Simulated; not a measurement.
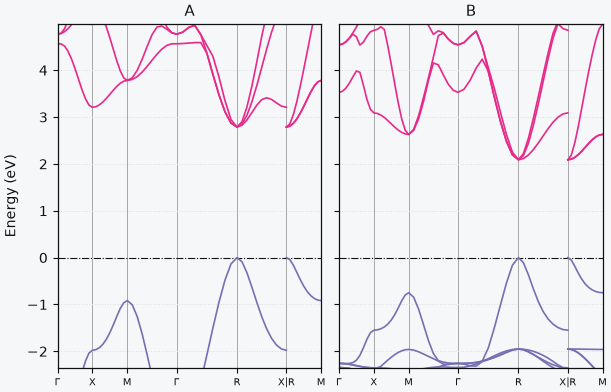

Band structures of two compounds with space group Pm-3m and 5 atoms in the cell that differ in one element, each in its own cell. Zero is the valence-band top, or the Fermi level for a metal. Method: DFT, PBE, plane waves, PAW, no spin polarisation.

Question: Which panel is which compound? They are CsPbF$_{3}$ and CsPbCl$_{3}$.

Answer: A is CsPbF$_{3}$; B is CsPbCl$_{3}$. Gaps along the path: CsPbF$_{3}$ 2.79 eV (direct), at 22.6 Å³ per atom; CsPbCl$_{3}$ 2.09 eV (direct), at 36.6 Å³ per atom. Going from F to the heavier Cl narrows the gap by 0.70 eV.

Spin-orbit coupling is left out, which matters for Pb.

Of two timed runs behind this (PBE band structure; inputs of 5 atoms), the shorter took 3.4 s of wall time and the longer 5 s, on 2 threads of AMD EPYC 7R13 (Zen 3). The hosts were shared with other jobs. The program was a development build.
